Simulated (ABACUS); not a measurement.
Consider LiF.

```
CELL_PARAMETERS angstrom
-2.01400 0.00000 2.01400
2.01400 2.01400 0.00000
-4.02800 4.02800 -4.02800
ATOMIC_POSITIONS crystal
F 0.00000 0.00000 0.48524
F 0.33333 0.66667 0.15190
F 0.66667 0.33333 0.81857
Li 0.00199 0.99886 0.97874
Li 0.33532 0.66553 0.64541
Li 0.66865 0.33220 0.31208
```

Space group Cm (the symbol depends on the tolerance); changed on purpose from its base cell (atoms moved at random by about 0.05 A).

All numbers below come from Kohn-Sham DFT of a periodic cell, PBE, PseudoDojo NC SR 0.4.1 PBE standard (ABACUS).

### What will maps of the valence pseudo-density and electron localisation function show?

Li–F (1.99 Å): ρ at the midpoint is about 0.28 e/Å³; the ELF peaks at about 0.85 in the valence shell of F, 0.5 Å from its nucleus, and falls to about 0 next to Li; a closed-shell, largely ionic contact.
Li–F (2.03 Å): the density is about 0.25 e/Å³ at the midpoint; the ELF is about 0.40 at the midpoint: a largely ionic contact.

### Does the calculation make it a metal, or give it a gap?

It is gapped, with a Kohn–Sham gap of 9.1 eV at the computed k-points, an upper bound to the gap of this method.

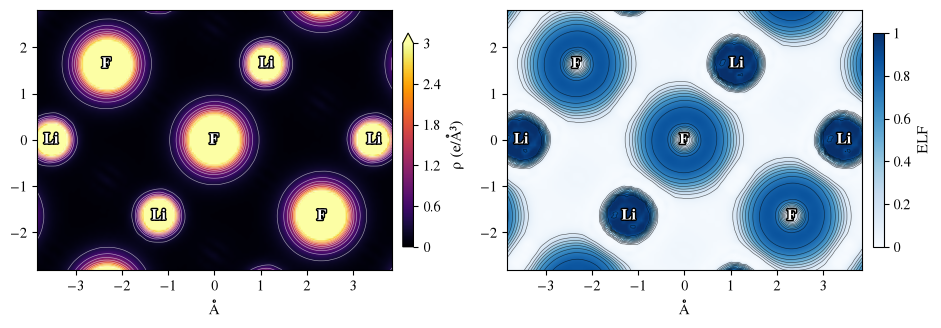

Computed valence pseudo-density and electron localisation function on the (110) plane of the standardised cell, in this order. 

Core electrons are replaced by pseudopotentials, and the valence fields are smoothed inside the atomic spheres.

Time and hardware: the PBE single point behind this (2 atoms in its input) needed 18 s of wall time on 4 MPI ranks of Intel Xeon 6975P-C (Granite Rapids). Launch command: `OMP_NUM_THREADS=1 mpirun -np 4 abacus > log`. The host was shared with other jobs.
